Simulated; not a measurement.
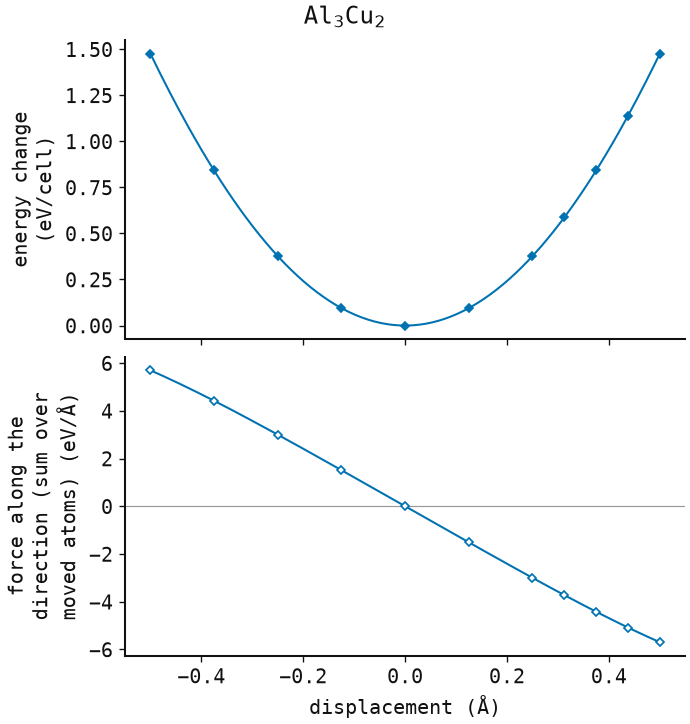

The figure shows the energy change and force along the direction (sum over moved atoms) against displacement for Al₃Cu₂, space group P-3m1 (No. 164).

Structure:
```
CELL_PARAMETERS angstrom
4.09859 0.00000 0.00000
-2.04929 3.54948 0.00000
0.00000 0.00000 4.98210
ATOMIC_POSITIONS crystal
Al 0.00000 0.00000 0.00000
Al 0.33333 0.66667 0.35151
Al 0.66667 0.33333 0.64849
Cu 0.33333 0.66667 0.84229
Cu 0.66667 0.33333 0.15771
```

Computed with an electronic-structure code: all atoms of one element of a crystal moved along a line, all else fixed, by plane-wave density functional theory with PAW datasets, free energies less that of the undisturbed cell; scalar-relativistic. Level: PBEsol, no spin polarisation.

- wave cutoff: 420 eV
- k mesh: 12×12×10
- occupations: Gaussian
- smearing width: 0.15 eV
- k shift: (0, 0, 0) (mesh steps)
- start: relaxed
- moved element: Cu
- direction: (−0.7214, −0.4165, 0.5532) (Cartesian unit vector)

The points at displacement −0.375, −0.125, 0.25 and 0.5 follow from computed ones by symmetry.

Does the undistorted structure sit at the bottom of the curve?

Yes: the energy rises on both sides of the starting structure, which is therefore a minimum along this path.

Read off the course of the force along the direction (sum over moved atoms).

It falls from 5.7 eV/Å at displacement −0.5000 Å to −5.7 eV/Å at 0.5000 Å, and changes sign near 0.00 Å.

Run times: 7 of the runs behind this (PBEsol single point; inputs of 5 atoms) took 7.8 to 35 s of wall time each (median 27 s), on one thread of AMD EPYC 9R45 (Zen 5). Launch command: `dft run input.yaml --threads 1 --pin off --max-ram 2560MiB --backend cpu --events-out ev --progress --plain --runs-dir out`. The hosts were shared, so the times are rough. The program was a development build.
